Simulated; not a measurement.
# A series of single points on Ge

System: Ge (Cmmm, 1 atom in the cell).
Method: DFT PBE, scalar-relativistic, plane waves, PAW, no spin polarisation.

The 5 runs differ only in the geometry, by a strain of the cell at fixed fractional positions. Against run 3, the strain is εxx = η and εyy = η. The structure derives from a Materials Project entry.

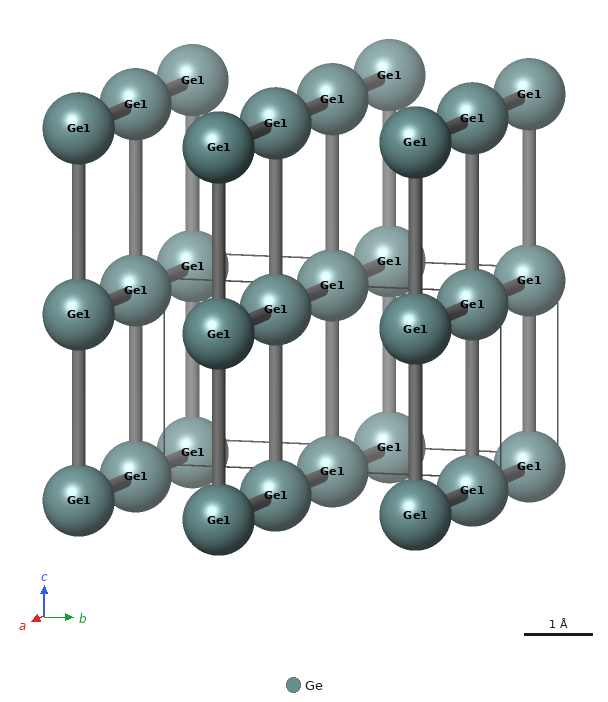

Figure 1. The structure of run 3 (ball-and-stick view of the cell 2 times as large as that of the calculation, set on its symmetry axes, repeated 3 × 1 × 2, seen slightly off an axis; atoms are numbered from 1 in the order of the input).

## Input of run 3
```yaml
crystal:
  lattice:
    - [1.397149, -2.600516, 0.0]
    - [1.397149, 2.600516, 0.0]
    - [0.0, 0.0, 2.765686775]
  atoms:
    - { symbol: Ge, position: [0.5, 0.5, 0.0] }
basis:
  ecutwfc: 420
kpoints:
  mp_grid: { grid: [20, 20, 18] }
hamiltonian:
  xc: pbe
scf:
  occupations: { method: gaussian, width: 0.15 }
output:
  forces: true
  stress: true
  eigenvalues: true
```

Command:
```bash
dft run input.yaml --threads 1 --pin off --max-ram 2560MiB --backend cpu --events-out ev --progress --plain --runs-dir out
```

Lattice vectors (Å) and fractional positions of run 3:
```
   1.397149   -2.600516    0.000000
   1.397149    2.600516    0.000000
   0.000000    0.000000    2.765687
Ge  0.500000  0.500000  0.000000
```

Run 2 differs from it as follows:
```diff
-    - [1.397149, -2.600516, 0.0]
-    - [1.397149, 2.600516, 0.0]
+    - [1.362220275, -2.5355031, 0.0]
+    - [1.362220275, 2.5355031, 0.0]
```

## Results, with one run withheld

| run | strain parameter η (%) | free energy per atom, from the lowest run given (meV) | pressure (GPa) |
| --- | --- | --- | --- |
| 1 | −5.0000 | 54.41 | 6.18 |
| 2 | −2.5000 | ? | ? |
| 3 | 0.0000 | 0.00 | −2.03 |
| 4 | 2.5000 | 17.53 | −4.60 |
| 5 | 5.0000 | 57.45 | −6.45 |

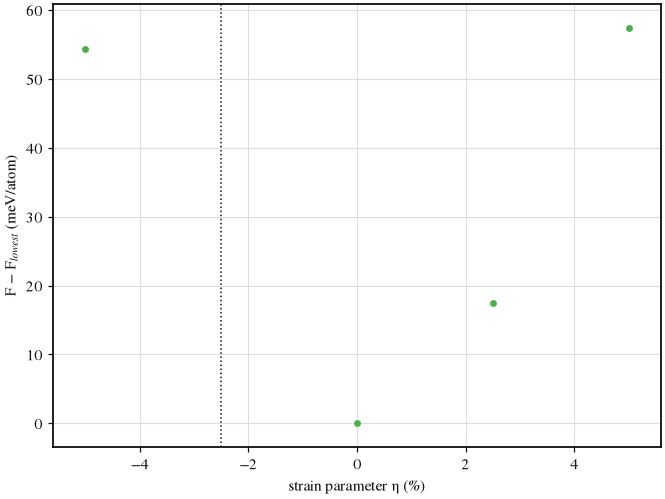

Figure 2. Free energy per atom of the runs given; the dotted line marks run 2.

Fit the runs given and predict run 2.

A quadratic polynomial in the coordinate, fitted to the 4 runs given, misses them by at most 1.62 meV per atom. With x = η − 0.6250, it reads F = 2.3151 + 3.1309 x + 2.1967 x² (meV per atom). At run 2 it gives 13.98 meV per atom, and the run itself gives 9.86. The fit has its minimum at η = −0.0876 %.

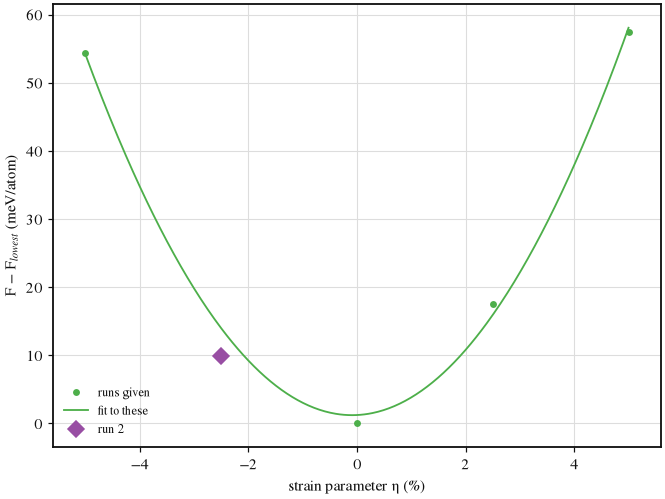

Figure 3. The fit and the withheld run.

## Output, shortened to warnings, some set-up lines, iterations and results (run 2)
```
Basis set: ecut = 420 eV, 389 PW (Γ), exchange–correlation on 40×40×40 points (8 copies of the dense FFT grid, shifted against one another)
Symmetry: 8 space group operations
k-points: 1110 of 7200
Initial density: superposition of atomic densities (neutral atoms: chi_scale 0, normalization atom), corrected by the library's trained network
[...]
SCF iter   1: F=—  HF=-4294.719451 eV  |F-HF|=—  |Δ(HF+E_count)|=         —  Δρ=8.92e-4  dr2=9.57e-5  ethr=1.77e-3  ⟨swp⟩=5.0  Hψ=67911  notcnv=0
SCF iter   2: F=—  HF=-4294.719309 eV  |F-HF|=—  |Δ(HF+E_count)|=   1.43e-4  Δρ=6.48e-4  dr2=4.89e-5  ethr=6.83e-7  ⟨swp⟩=2.3  Hψ=27544  notcnv=0
SCF iter   3: F=—  HF=-4294.719333 eV  |F-HF|=—  |Δ(HF+E_count)|=   2.41e-5  Δρ=1.80e-4  dr2=4.41e-6  ethr=3.49e-7  ⟨swp⟩=2.0  Hψ=19857  notcnv=0
SCF iter   4: F=—  HF=-4294.719331 eV  |F-HF|=—  |Δ(HF+E_count)|=   1.38e-6  Δρ=6.73e-5  dr2=5.22e-7  ethr=3.15e-8  ⟨swp⟩=2.0  Hψ=19765  notcnv=0
SCF iter   5: F=-4294.719331 eV  HF=-4294.719331 eV  |F-HF|=3.18e-8  |Δ(HF+E_count)|=   4.31e-7  Δρ=2.05e-5  dr2=3.95e-8  ethr=3.73e-9  ⟨swp⟩=2.0  Hψ=18842  notcnv=0
SCF iter   6: F=-4294.719331 eV  HF=-4294.719331 eV  |F-HF|=3.53e-9  |Δ(HF+E_count)|=   4.66e-9  Δρ=3.52e-6  dr2=1.59e-9  ethr=2.82e-10  ⟨swp⟩=2.3  Hψ=42344  notcnv=0
SCF 1 converged in 6 iterations: F = -4294.719331 eV  dr2 = 1.59e-9
SCF converged after 6 iterations
Free energy (F): -4294.719331 eV
Harris-Foulkes:  -4294.719331 eV  (|F-HF|=3.53e-9)
Internal energy: -4294.714610 eV  (E = F + TS)
E sigma→0 (E₀):  -4294.716970 eV
Entropy (-TS):   -0.004721 eV (-4.721 meV/atom)
Fermi energy:    10.751930 eV
--- Per-component energies (eV) ---
  E_band       = -116.929039
  E_kinetic    = 110.578423
  E_local      = -2170.391193  (includes V_loc(G=0)·N_el)
  E_nonlocal   = 416.058615
  E_hartree    = 949.775942
  E_xc         = -75.619722
  E_vxc        = -64.603051  (∫ρ·V_xc dr)
  E_paw        = -2017.276011  (= ΣΔE_a)
  E_vpaw       = -308.126334  (= ΣTr[D̂ρ^β])
  E_aug_tail   = 0.000300  (compensation charges beyond the density's cutoff)
  E_ewald      = -1507.840963
  E_smearing   = -0.004721  (= −TS)
  E_closure    = -0.000000  (closes the sum)
  Σ components = -4294.719331   (vs F -4294.719331, Δ=0.00e0)
--- Forces (eV/Å), atoms counted from 1 ---
  atom   1  Ge    -0.00000000     0.00000000     0.00000000
  max |Σ_I F_I| component: 6.31e-30 eV/Å
--- Stress (GPa, compression-positive) ---
        5.550440       0.000000       0.000000
        0.000000       2.819788       0.000000
        0.000000       0.000000      -4.026798
  P = ⅓ Tr σ = 1.4478 GPa (14.478 kbar)
```

Timing: 5 timed runs behind this (PBE single point) needed 14 to 27 s of wall time each (median 19 s), on one thread of Intel Xeon at 2.7 GHz. The hosts were shared, so the times are rough. The program was a development build.
